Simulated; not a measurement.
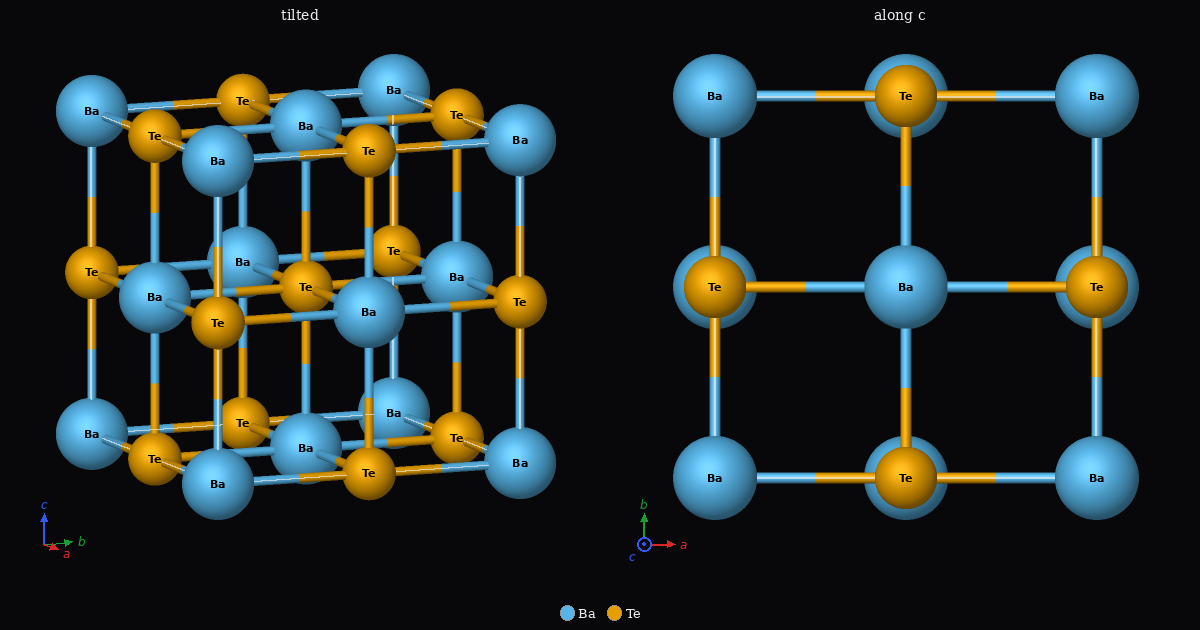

This ball-and-stick model is shown slightly off an axis and along the c axis. The conventional unit cell is drawn as a box.

BaTe, space group Fm-3m (No. 225), a = 7.07 Å, b = 7.07 Å, c = 7.07 Å, α = 90.00°, β = 90.00°, γ = 90.00°.

Method: DFT, dielectric-dependent PBE0 (fraction 1/eps_inf of PBE), plane waves, PAW; wavefunction cutoff 420 eV, k-points about 0.38 Å⁻¹ apart, no spin polarisation.

What is the band gap, if any?

Answer. A semiconductor at this level, with a gap of 2.56 eV, indirect; the smallest direct gap is 2.96 eV.

Which way would the volume go on relaxing?

Answer. The computed pressure is -0.2 GPa (stretched: it would shrink).

Its origin is a structure listed in the Materials Project. Earlier steps of the study may have refined or changed the cell and positions. It was run through an electronic-structure code as a DFT input.

Run time: the run behind this (2 atoms in its input) took 50 s (wall time) on one NVIDIA H100 GPU, with 2 threads of AMD EPYC 7R13 (Zen 3). The host was shared, and the program was a development build.
